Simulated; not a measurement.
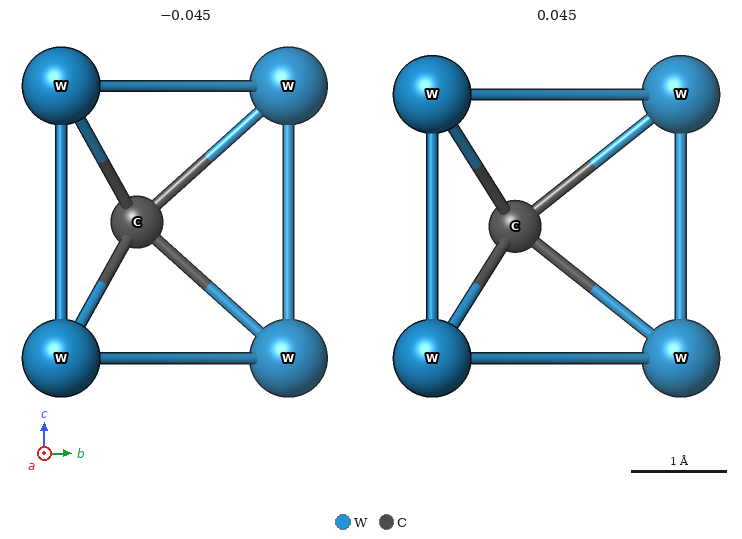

Crystalline WC (set up in P-6m2), under biaxial strain in the a–b plane (c relaxed, atoms fixed by symmetry), with energies (extrapolated to zero smearing) counted from the relaxed crystal, which is the row at zero. The picture shows the first and the last member. The picture is a ball-and-stick view of the cell of the calculation, seen along the a axis.

Computed with an electronic-structure code: DFT r2SCAN, scalar-relativistic, plane waves, PAW. Set-up: plane-wave cutoff 500 eV; k-point mesh 24 × 24 × 18; occupations gaussian; smearing width 0.1 eV; no spin polarisation; force threshold 0.008 eV/Å.

```
strain  energy (meV/atom)  a (Å)  c (Å)
−0.045             134.96  2.781  2.886
 −0.03              57.88  2.825  2.868
−0.015              14.01  2.868  2.851
   0.0               0.00  2.912  2.836
 0.015                  ?      ?      ?
  0.03              49.18  2.999  2.808
 0.045             107.14  3.043  2.796
```

### Fill in the missing row.

A parabola through three neighbouring rows (−0.015, 0.0, 0.03) gives, with Lagrange weights, (−0.3333)(14.01) + (1.0000)(0.00) + (0.3333)(49.18) = 11.72 meV/atom. The calculation gives 12.58 meV/atom (a = 2.956 Å, c = 2.821 Å). The estimate is 0.86 meV/atom too low. From the first member to the last: W–W 2.781 → 3.043 Å, W–W 2.886 → 2.796 Å, C–W 2.159 → 2.245 Å.

The whole series:

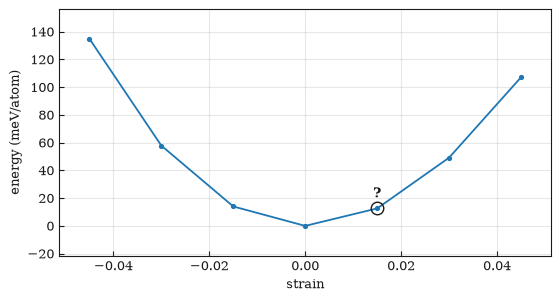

Whether another phase lies lower wasn't checked.

Wall-clock times with 2 atoms in the input, where recorded: r2SCAN single point, 55 s on one thread of Intel Xeon at 2.5 GHz (Skylake/Cascade Lake); r2SCAN cell relaxation (6 runs), 3 to 3.9 min each on one thread of Arm Neoverse V2. Launch command: `dft run input.yaml --threads 1 --pin off --max-ram 2560MiB --backend cpu --events-out ev --progress --plain --runs-dir out`. Each time covers all that its run computed. The hosts were shared, so the times are rough. The program was a development build.
